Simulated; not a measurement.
Sc$_{2}$Si$_{2}$O$_{7}$

The calculation's input:

```
crystal:
  lattice:
    - [3.2568845365, -4.249288418, 0.0109221244]
    - [3.2568845365, 4.249288418, 0.0109221244]
    - [-1.0537546241, 0.0, 4.5681444878]
  atoms:
    - { symbol: Sc, position: [0.6903127853, 0.3096872147, 0.5] }
    - { symbol: Sc, position: [0.3096872147, 0.6903127853, 0.5] }
    - { symbol: Si, position: [0.2239622426, 0.2239622426, 0.9080616452] }
    - { symbol: Si, position: [0.7760377574, 0.7760377574, 0.0919383548] }
    - { symbol: O, position: [0.0, 0.0, 0.0] }
    - { symbol: O, position: [0.393878314, 0.393878314, 0.2205037898] }
    - { symbol: O, position: [0.606121686, 0.606121686, 0.7794962102] }
    - { symbol: O, position: [0.0784157317, 0.393525755, 0.7132092426] }
    - { symbol: O, position: [0.606474245, 0.9215842683, 0.2867907574] }
    - { symbol: O, position: [0.9215842683, 0.606474245, 0.2867907574] }
    - { symbol: O, position: [0.393525755, 0.0784157317, 0.7132092426] }
kpoints:
  mp_grid: { grid: [4, 4, 4] }
  band_path:
    path:
      - [0.0, 0.0, 0.0]
      - [-0.5, 0.5, 0.0]
      - [-0.5, 0.5, 0.5]
      - [0.0, 0.0, 0.5]
      - [-0.5, 0.0, 0.5]
      - [-0.5, 0.0, 0.0]
    npoints: 1
hamiltonian:
  xc: hse06
scf:
  occupations: { method: fixed }
  n_extra_bands: 6
output:
  forces: true
  stress: true
  eigenvalues: true
  write_density: true
  write_potential: true
  elf: true
  volumetric_format: npy
```

Run with:

```sh
dft run input.yaml --threads 4 --pin off --max-ram 7372MiB --backend cpu --events-out ev --progress --plain --runs-dir out
```

Below, planes, directions and counts refer to the conventional cell (a = 6.51 Å, b = 8.50 Å, c = 4.69 Å, α = 90.00°, β = 102.80°, γ = 90.00°).

Space group C2/m; started from the measured structure prototype, which need not be the ambient phase.

Level of theory: DFT, HSE06, plane waves, PAW.

What can the converged valence pseudo-density and electron localisation function tell about the bonding?

Sc–O (2.09 Å): ρ is about 0.51 e/Å³ halfway; the ELF peaks at about 0.85 in the valence shell of O, 0.6 Å from its nucleus, and is about 0.15 at the midpoint; no localised pair shows between them.

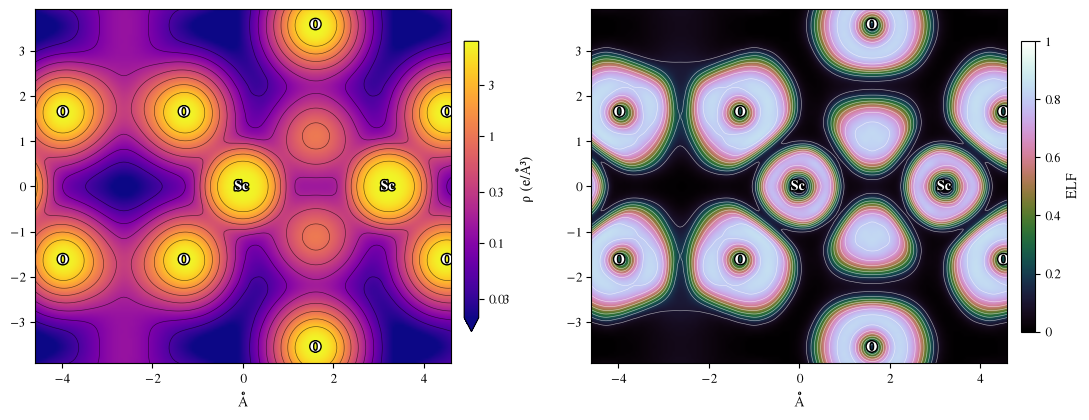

Computed valence pseudo-density and electron localisation function on the (101̄) plane of the conventional cell, in this order. Atoms just off the plane (Si, 0.8 Å away and O, 0.7 Å away) can leave unmarked features too.

Core electrons are frozen (PAW), and the valence fields are smoothed inside the atomic spheres.

The HSE06 single point behind this (11 atoms in its input) needed 2.3 min of wall time on 4 threads of Arm Neoverse V1, with a peak memory of 3.1 GiB. The host was shared with other jobs. The program was a development build.
